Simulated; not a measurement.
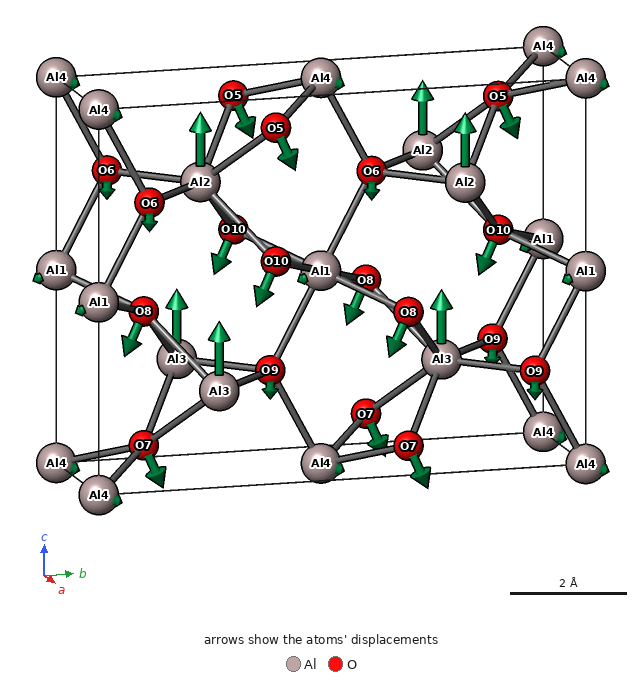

The lowest optical mode of solid Al2O3, space group Cmcm (No. 63), at the zone centre. The green arrows give the relative displacements of the atoms. A ball-and-stick model of the conventional cell (2 times the calculation's cell), seen slightly off an axis. Lengths and directions refer to the drawn axes.

Theory: DFT LDA, scalar-relativistic, plane waves, PAW.

Input file:
```yaml
crystal:
  lattice:
    - [1.3199567671, -4.3945328002, 0.0]
    - [1.3199567671, 4.3945328002, 0.0]
    - [0.0, 0.0, 6.850440153]
  atoms:
    - { symbol: Al, position: [0.0, 0.0, 0.5] }
    - { symbol: Al, position: [0.2475594777, 0.7524405223, 0.75] }
    - { symbol: Al, position: [0.7524405223, 0.2475594777, 0.25] }
    - { symbol: Al, position: [0.0, 0.0, 0.0] }
    - { symbol: O, position: [0.6361152298, 0.3638847702, 0.9235214306] }
    - { symbol: O, position: [0.895822806, 0.104177194, 0.75] }
    - { symbol: O, position: [0.3638847702, 0.6361152298, 0.0764785694] }
    - { symbol: O, position: [0.3638847702, 0.6361152298, 0.4235214306] }
    - { symbol: O, position: [0.104177194, 0.895822806, 0.25] }
    - { symbol: O, position: [0.6361152298, 0.3638847702, 0.5764785694] }
basis:
  ecutwfc: 420
kpoints:
  mp_grid: { grid: [10, 10, 4] }
hamiltonian:
  xc: lda
scf:
  occupations: { method: gaussian, width: 0.05 }
output:
  eigenvalues: true
phonons:
  method: fd
  supercell: [1, 1, 1]
  amplitude: 0.02
  eigenvectors: true
  dielectric: false
```

Command:
```bash
dft run input.yaml --threads 2 --pin off --max-ram 5120MiB --backend cpu --events-out ev --progress --plain --runs-dir out
```

Frequencies are those without the non-analytic (LO–TO) term.

Q: Is the structure stable against all modes at this point?

A: Yes: this softest mode has a real frequency, and so have all others here. That speaks for this wave vector alone: the rest of the zone isn't judged here. This is the B₁u mode at 66 cm⁻¹, the lowest optical level, infrared-active by symmetry. The kinetic energy is shared as Al 63 %, O 37 %.

Timing: the LDA phonon run behind this took 51 s on 2 threads of AMD EPYC 9R45 (Zen 5), with a peak memory of 0.75 GiB. The host was shared with other jobs. The program was a development build.
